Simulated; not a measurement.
**YFe2Si2: one candidate structure**

Where does YFe2Si2 go from the start given, structure listed in a database for this formula (I4/mmm, No. 139)?

Computed with an electronic-structure code (DFT PBE, scalar-relativistic, plane waves, PAW, unless a step's input says otherwise).

## (1) The system as given

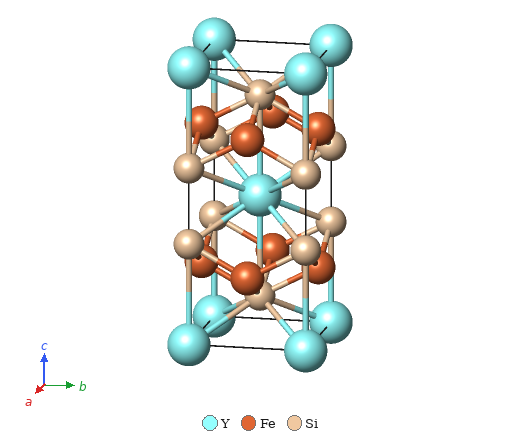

Start, viewed slightly off an axis; yttrium teal, iron orange, silicon light orange. Atoms on the faces are drawn again on the opposite ones. The cell drawn here is the conventional one.

As a file:

```
Y Fe Si
1.0
    -1.97535    1.97535    4.71780
     1.97535   -1.97535    4.71780
     1.97535    1.97535   -4.71780
Y Fe Si
1 2 2
Direct
  0.00000 0.00000 0.00000
  0.75000 0.25000 0.50000
  0.25000 0.75000 0.50000
  0.63735 0.63735 0.00000
  0.36265 0.36265 0.00000
```

## (2) A first look at the start

Input file input.yaml:

```yaml
crystal:
  lattice:
    - [-1.9753517112, 1.9753517112, 4.7178030366]
    - [1.9753517112, -1.9753517112, 4.7178030366]
    - [1.9753517112, 1.9753517112, -4.7178030366]
  atoms:
    - { symbol: "Y", position: [0.0, 0.0, 0.0] }
    - { symbol: Fe, position: [0.75, 0.25, 0.5], spin: 4.0 }
    - { symbol: Fe, position: [0.25, 0.75, 0.5], spin: 4.0 }
    - { symbol: Si, position: [0.63734642, 0.63734642, 0.0] }
    - { symbol: Si, position: [0.36265358, 0.36265358, 0.0] }
basis:
  ecutwfc: 420
kpoints:
  mp_grid: { grid: [6, 6, 6] }
hamiltonian:
  xc: pbe
scf:
  occupations: { method: gaussian, width: 0.1 }
  lower_state_search: "off"
output:
  forces: true
  stress: true
  eigenvalues: true
  populations: true
magnetization:
  spin_polarized: true
```

Launch:

```
$ dft run input.yaml --threads 1 --pin off --max-ram 2560MiB --backend cpu --events-out ev --progress --plain --runs-dir out
```

The program printed (excerpt; [...] marks lines left out):

```text
Warning: RAYON_NUM_THREADS=1 ignored (pool sized by the plan → 1); use --threads N
[...]
Pseudopotentials: kind: paw
Pseudopotential: Y, paw, valence charge 11, recommended cutoff 420 eV (normal), Y.paw
Pseudopotential: Fe, paw, valence charge 16, recommended cutoff 420 eV (normal), Fe.paw
Pseudopotential: Si, paw, valence charge 4, recommended cutoff 420 eV (normal), Si.paw
Functional definition: PBE
[...]
Crystal: 5 atoms, lattice volume = 73.636 Å³
Basis set: ecut = 420 eV, 1459 PW (Γ), exchange–correlation on 80×80×80 points (8 copies of the dense FFT grid, shifted against one another)
Bands: 36, of which v1, the nominal top of the filled ones, is band 26 counted from 1 (25 counted from 0)
Symmetry: 16 space group operations
Space group: I4/mmm (ITA 139), of the structure as read, at distance tolerance 4.2e-5 Å
[...]
WARN: the starting moments were not kept: the SCF closed with an absolute magnetisation of 8.0e-6 μB, where they sum to 8 μB in size (2 sites). That is at most 0.1 of that sum. Measured as dr2_m measures the in/out step, that magnetisation stands 2.1e-11 eV from none, at or under the [...]
E sigma→0 (E₀):  -14084.651206 eV
Entropy (-TS):   -0.015999 eV (-3.200 meV/atom)
Fermi energy:    13.707132 eV
[...]
--- Forces (eV/Å), atoms counted from 1 ---
  atom   1  Y     -0.00000000     0.00000000    -0.00000000
  atom   2  Fe    -0.00000000     0.00000000     0.00000000
  atom   3  Fe     0.00000000     0.00000000    -0.00000000
  atom   4  Si    -0.00000000     0.00000000    -0.39297159
  atom   5  Si     0.00000000     0.00000000     0.39297159
[...]
--- Stress (GPa, compression-positive) ---
        2.879204       0.000000       0.000000
        0.000000       2.879204       0.000000
        0.000000       0.000000       2.902002
  P = ⅓ Tr σ = 2.8868 GPa (28.868 kbar)
--- Band table (eV; the first three rows and the last of 60) ---
[...]
--- Löwdin populations: 5 sites ---
  site symbol       q [e]    m [muB]
     0      Y     10.6188     0.0000
     1     Fe     15.7297     0.0000
     2     Fe     15.7297     0.0000
     3     Si      4.2129    -0.0000
     4     Si      4.2129    -0.0000
  spilling = 0.009725 (of n_electrons = 51.000000)
```

It took 21 s on 1 thread of Arm Neoverse V1, shared host; peak memory 0.45 GiB.

Site by site:

```csv
atom,Löwdin electrons
Y1,10.62
Fe2,15.73
Fe3,15.73
Si4,4.21
Si5,4.21
```

The Löwdin counts miss 0.50 of the 51 electrons, which the atomic orbitals do not span, so they are no charges.

The probe gives pressure 2.9 GPa, largest force 0.39 eV/Å, gap on this mesh none (metal). By this gap the next run takes a mesh of 14×14×14.

(Continued in part 2 of 3.)
